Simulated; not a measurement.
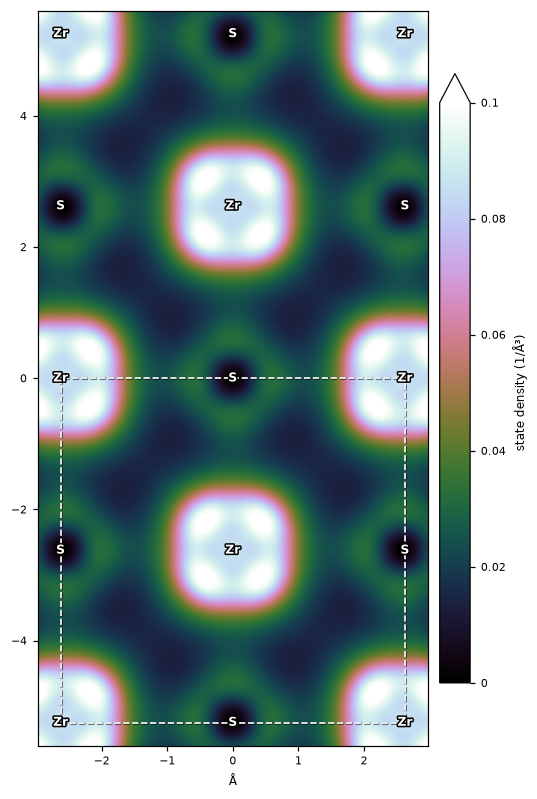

The picture shows: ZrS. Density of the Kohn–Sham states from −0.25 to +0.25 eV about the Fermi level (the states at the Fermi level), scaled to one electron a cell: a map on the (100) plane of the conventional cell.

Space group Fm-3m.

These are results of an electronic-structure code, DFT PBE, scalar-relativistic, plane waves, PAW, not measurements.

In a PAW calculation such maps are meaningful between the atoms, not at the nuclei.

Which atoms and orbitals make up these states?

Answer. Projected on a minimal set of atomic orbitals (Löwdin), they are Zr 4d (90 %) and S 3p (10 %). In space (atomic cells sized by Bader volumes) the density divides as Zr about 60 % and S about 40 %. The two measures disagree here: the projection uses a minimal set of atomic orbitals, while the spatial cells share out diffuse density by volume.

Cost of the run: 0.77 s on 2 threads of Intel(R) Xeon(R) 6975P-C (Granite Rapids), on a shared host, peak memory 0.38 GiB.
